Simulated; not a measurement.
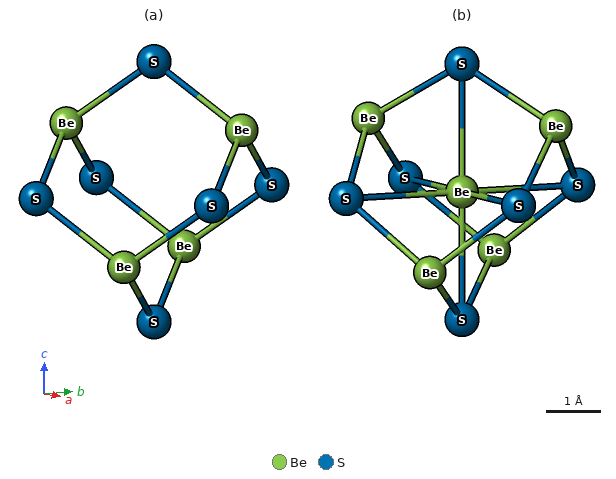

Left: perfect BeS. Right: the same region with one point defect, after relaxing the atoms in a supercell of 32 sites. Style: ball-and-stick. Shown: the atoms within 3.3 Å of one point, from a free direction.

The calculation used an electronic-structure code, DFT PBE, scalar-relativistic, plane waves, PAW. Set-up: plane-wave cutoff 420 eV; k-point mesh 2 × 2 × 2; occupations gaussian; smearing width 0.01 eV; mesh shifted by (0.5, 0.5, 0.5); no spin polarisation. The cell is small and the k-mesh coarse, so the numbers are rough. A uniform background neutralises the charged cell. The axes drawn are those of the host's conventional cell.

Question: What kind of defect was made?

Answer: An extra beryllium atom is put between the host's atoms (an interstitial).

The charge state of the cell is +2.

Question: What does the relaxation do around it?

Answer: The Be atom starts with 4 Be at 2.11 Å, 6 S at 2.44 Å around its place and ends with 4 Be at 2.26 Å, 6 S at 2.39 Å. Of the host's atoms, a beryllium atom moves furthest from its site, by 0.15 Å.

Wall-clock times, where recorded: PBE single point (32 atoms), 4.5 s; PBE relaxation (33 atoms), 14 s. They ran on 4 threads of Arm Neoverse V1. Each time covers all that its run computed. The machines were shared, and the program was a development build.
